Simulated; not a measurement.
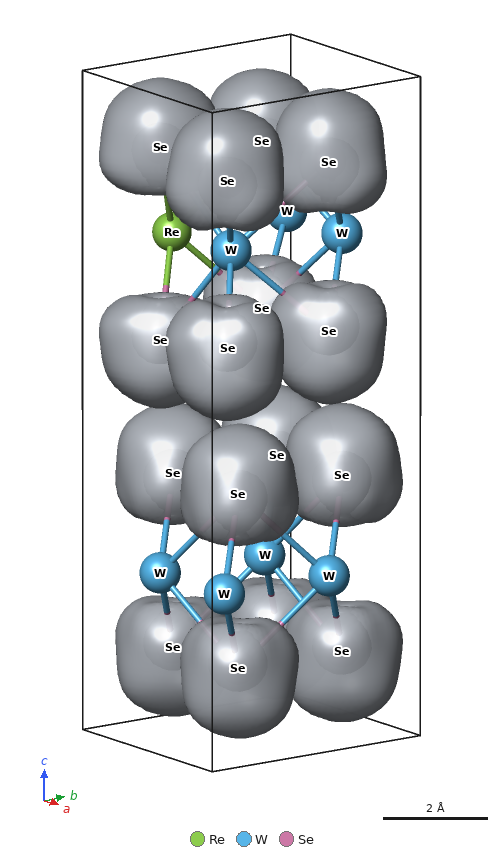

Figure 1: ReW7Se16 (cell charge −1, with a compensating background) (cell with a defect). Isosurface of the electron localisation function at 0.65 (grey), seen slightly off an axis. Core shells and regions of very low density are left out. Sticks mark near contacts.

Spin-polarised.

Computed with an electronic-structure code, DFT PBE+D3(BJ), scalar-relativistic, plane waves, PAW.

In a PAW calculation such maps are meaningful between the atoms, not at the nuclei.

Input file:

```
crystal:
  lattice:
    - [6.5580811082, -1.0e-10, 0.0]
    - [-3.2790405542, -5.6794648398, 0.0]
    - [0.0, 0.0, -12.7928245273]
  atoms:
    - { symbol: Re, position: [0.1655930922, 0.3294586809, 0.7510465249], spin: 2.0 }
    - { symbol: W, position: [0.668972076, 0.3372261535, 0.7500278906] }
    - { symbol: W, position: [0.1616461748, 0.8300602076, 0.7500185992] }
    - { symbol: W, position: [0.6691173719, 0.8300842234, 0.7500224587] }
    - { symbol: W, position: [0.832916905, 0.1656118591, 0.2500560452] }
    - { symbol: W, position: [0.333403202, 0.1655531815, 0.250068481] }
    - { symbol: W, position: [0.8332877186, 0.6658374105, 0.2500379879] }
    - { symbol: W, position: [0.3333823215, 0.6661416302, 0.2500559021] }
    - { symbol: Se, position: [0.8336014374, 0.1659083787, 0.6175513093] }
    - { symbol: Se, position: [0.3290758741, 0.1627023301, 0.6187396329] }
    - { symbol: Se, position: [0.8331235456, 0.6656639299, 0.6165182831] }
    - { symbol: Se, position: [0.3341515804, 0.6664608815, 0.6175454034] }
    - { symbol: Se, position: [0.1666085657, 0.3324261589, 0.1184718006] }
    - { symbol: Se, position: [0.6664965791, 0.3322854676, 0.1181299868] }
    - { symbol: Se, position: [0.1667800458, 0.8325779651, 0.1181012951] }
    - { symbol: Se, position: [0.666481206, 0.8325626811, 0.1181168878] }
    - { symbol: Se, position: [0.8313974414, 0.1624842521, 0.882563947] }
    - { symbol: Se, position: [0.3358063077, 0.1678469563, 0.8818658313] }
    - { symbol: Se, position: [0.8331979564, 0.6656770141, 0.8835215397] }
    - { symbol: Se, position: [0.3354856566, 0.6646289843, 0.8810624452] }
    - { symbol: Se, position: [0.1665944166, 0.3324472741, 0.3816543322] }
    - { symbol: Se, position: [0.6665251366, 0.3323173678, 0.3819835394] }
    - { symbol: Se, position: [0.1667261202, 0.8325295943, 0.3820089908] }
    - { symbol: Se, position: [0.6664925092, 0.8325575449, 0.3819704905] }
  host:
    lattice:
      - [3.2790405541, 0.0, 0.0]
      - [-1.639520277, 2.8397324199, 0.0]
      - [0.0, 0.0, 12.7928245273]
    atoms:
      - { symbol: W, position: [0.6666666667, 0.3333333333, 0.2500158825] }
      - { symbol: W, position: [0.3333333333, 0.6666666667, 0.7499841175] }
      - { symbol: Se, position: [0.3333333333, 0.6666666667, 0.3816757888] }
      - { symbol: Se, position: [0.6666666667, 0.3333333333, 0.8816435852] }
      - { symbol: Se, position: [0.3333333333, 0.6666666667, 0.1183564148] }
      - { symbol: Se, position: [0.6666666667, 0.3333333333, 0.6183242112] }
total_charge: -1
basis:
  ecutwfc: 420
  xc_grid: 2
kpoints:
  mp_grid: { grid: [3, 3, 2], shift: [0.0, 0.0, 0.5] }
hamiltonian:
  xc: pbe
  dispersion: d3bj
scf:
  occupations: { method: gaussian, width: 0.01 }
output:
  forces: true
  stress: false
  eigenvalues: true
  populations: true
  charged_corrections:
    defect_position: [0.16666667, 0.33333333, 0.74998412]
    epsilon: [[15.759, 0.0, 0.0], [0.0, 15.759, 0.0], [0.0, 0.0, 8.2223]]
  write_density: true
  write_potential: true
  elf: true
  volumetric_format: npy
magnetization:
  spin_polarized: true
relax:
  adjacent_minimum: "off"
  f_tol: 0.025
  max_steps: 45
```

Launched as:

```sh
dft run input.yaml --threads 4 --pin off --max-ram 10240MiB --backend cpu --events-out ev --progress --plain --runs-dir out
```

The fields are those of the run's last geometry, not of the input's.

Q: Identify the bonds, lone pairs and shells in this picture.

A: At this value the surface marks out 16 regions wrapped around Se (the valence shell of each), counted in one cell of 24 atoms. Any copies at cell faces, edges or corners count once. Along the contacts the grid gives the following. Re–Se (2.50 Å): the ELF is about 0.45 at the midpoint. W–Se (2.52 Å): the ELF is about 0.55 at the midpoint.

Cost: the PBE+D3(BJ) relaxation behind this (24 atoms in its input) took 15 min on 4 threads of Intel Xeon 6975P-C (Granite Rapids), with a peak memory of 3.2 GiB. The machine was shared, and the program was a development build.
